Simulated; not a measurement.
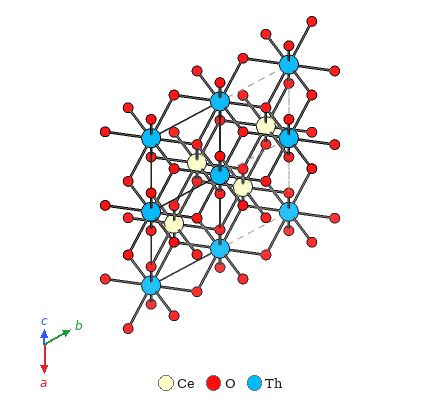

Ce$_{2}$ThO$_{6}$ (P-3m1, No. 164): the geometry relaxed at fixed volume with DFT PBE, scalar-relativistic, plane waves, PAW.

```yaml
crystal:
  lattice:
    - [3.90738, 0.00000, 0.00000]
    - [-1.95369, 3.38389, 0.00000]
    - [0.00000, 0.00000, 9.53335]
  atoms:
    - { symbol: Ce, position: [0.33333, 0.66667, 0.66300] }
    - { symbol: Ce, position: [0.66667, 0.33333, 0.33700] }
    - { symbol: O, position: [0.00000, 0.00000, 0.25545] }
    - { symbol: O, position: [0.33333, 0.66667, 0.91319] }
    - { symbol: O, position: [0.66667, 0.33333, 0.58149] }
    - { symbol: O, position: [0.66667, 0.33333, 0.08681] }
    - { symbol: O, position: [0.00000, 0.00000, 0.74455] }
    - { symbol: O, position: [0.33333, 0.66667, 0.41851] }
    - { symbol: Th, position: [0.00000, 0.00000, 0.00000] }
```

### What will a HAADF-like image along [101] show? Simulated incoherent Z contrast: every atom adds Z^1.8 spread by a probe of 0.50 Å full width; channelling and multiple scattering are left out. Shot noise and a slight drift were added.

The projected structure repeats with a cell of 3.62 × 3.84 Å, 118°. The brightest columns hold 1 Th per repeat; in falling brightness follow 1 Ce (about 45 %). Brightness is counted from the darkest point of the image. The O columns make no clear peak of their own: they are too faint or too near a brighter column. The shortest distance between visible columns is 1.27 Å in projection. Along the beam the structure repeats every 10.30 Å (by the cell; the image doesn't show it).

| column | atoms along the beam per repeat | peak brightness |
| --- | --- | --- |
| Th | 1 Th | 100 % |
| Ce | 1 Ce | 45 % |
| O | 1 O | <5 % |

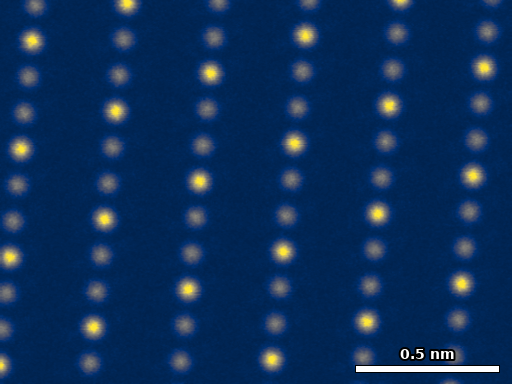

The simulated image.

The PBE fixed-volume relaxation behind this (9 atoms in its input) needed 2.8 s of wall time on 8 threads of Arm Neoverse V1. Launch command: `dft run input.yaml --threads 8 --pin off --max-ram 12288MiB --backend cpu --events-out ev --progress --plain --runs-dir out`. The host was shared with other jobs. The program was a development build.
